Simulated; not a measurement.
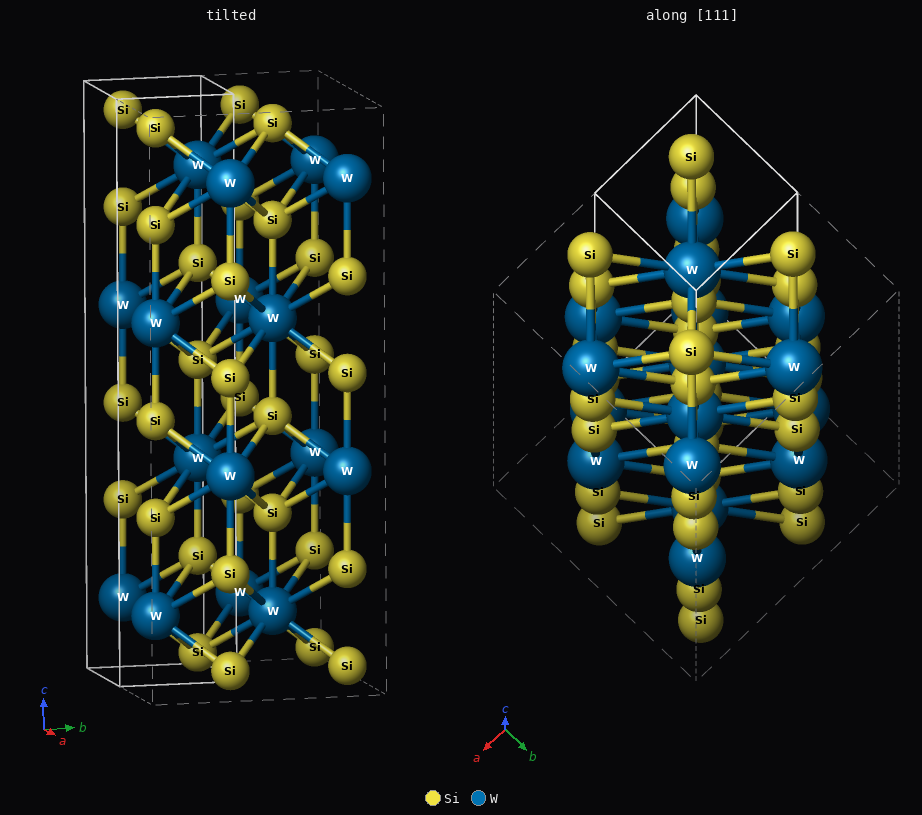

Structure drawing (ball-and-stick), viewed slightly off an axis and along [111]. Shown are 2×2×1 repeats of the conventional unit cell, one of them outlined in solid lines.

The compound is Si₂W. It takes space group P2_1/m (No. 11) on a primitive monoclinic lattice. The cell has 12 atoms, namely 8 Si, 4 W.

The initial geometry was a structure as deposited in the Crystallography Open Database. The cell was then strained or its atoms displaced on purpose. A calculation with the program used it as input.

At this level of theory the cell isn't at rest (force components up to 1.1 eV/Å), so its distances can differ from those at equilibrium, the more so the softer the solid.

Cost: the PBEsol single point behind this (12 atoms in its input) needed 49 s of wall time on 2 threads of Arm Neoverse V2, with a peak memory of 1.2 GiB. The host was shared, so the time is rough. The program was a development build.
